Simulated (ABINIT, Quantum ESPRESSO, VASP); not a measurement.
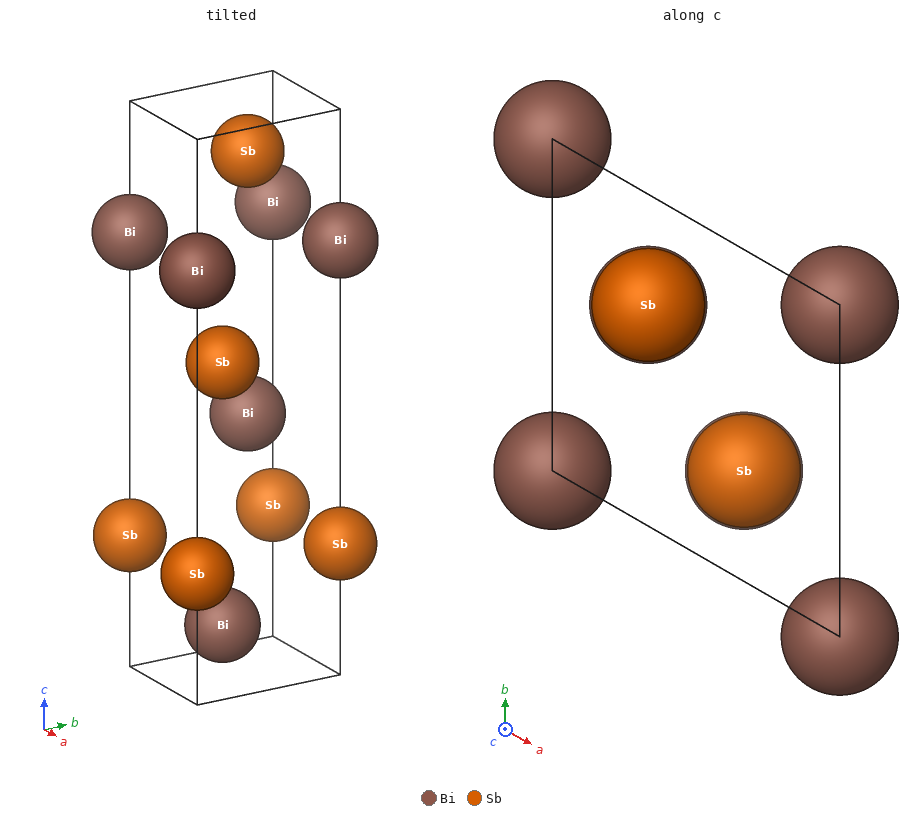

BiSb, space group R3m (No. 160), a = 4.453 Å, b = 4.453 Å, c = 11.925 Å, α = 90.00°, β = 90.00°, γ = 120.00° (34.13 Å³/atom). View slightly off an axis and along the c axis, drawn as a spheres-only model. The parallelepiped is the conventional unit cell. The cell is a structure listed in the Materials Project. It needn't be the stable form of this composition.

The cell was scaled uniformly, at fixed shape and fractional positions, in three programs or potential sets. Alike in all runs: functional PBE; k mesh 7 × 7 × 7 on the run's cell of 2 atoms; occupations fermi-dirac, width 0.05 eV; no spin polarisation; no spin-orbit coupling.

Energies from VASP (PBE potentials, release 64 Bi_d, Sb):

| volume (Å³/atom) | E − E(lowest point) (meV/atom) |
| --- | --- |
| 32.078 | 32.04 |
| 32.761 | 16.62 |
| 33.443 | 6.50 |
| 34.126 | 1.13 |
| 34.808 | 0.00 |
| 35.491 | 2.67 |
| 36.173 | 8.74 |

Fit a third-order Birch-Murnaghan equation of state to these points.

V0 = 34.66 Å³/atom, B0 = 46.4 GPa and B0′ = 4.6. V0 lies 1.6 % above the volume of the cell as given.

The same fit in all programs:

| program | V0 (Å³/atom) | B0 (GPa) | B0′ |
| --- | --- | --- | --- |
| VASP (PBE potentials, release 64 Bi_d, Sb) | 34.66 | 46.4 | 4.6 |
| ABINIT (JTH PAW PBE v2.0) | 34.67 | 46.2 | 4.6 |
| Quantum ESPRESSO (SSSP 1.3 efficiency) | ? | ? | ? |

What does Quantum ESPRESSO (SSSP 1.3 efficiency) give?

V0 = 34.65 Å³/atom, B0 = 46.3 GPa and B0′ = 4.6. The other rows span 34.66 to 34.67 Å³/atom and 46.2 to 46.4 GPa.

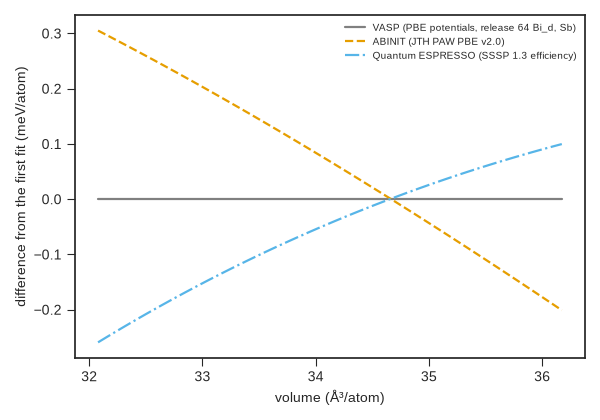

Each fitted curve, counted from its own minimum, less that of VASP (PBE potentials, release 64 Bi_d, Sb). With one functional throughout, the spread comes from potentials, basis sets and numerical settings; B0′ is uncertain by a few tenths over so narrow a range.

Caveat: the cell was scaled at fixed shape and fractional positions, which overstates the stiffness of a crystal with free parameters, most of all of layers and chains; spin-orbit coupling matters for Bi, in volumes and forces too.

Wall time of the runs with 2 atoms in the input: PBE equation of state in Quantum ESPRESSO, 9.3 min on one thread of Arm Neoverse V1. Each time covers all that its run computed. The hosts were shared with other jobs, which can slow a run. The version of Quantum ESPRESSO was 7.5.
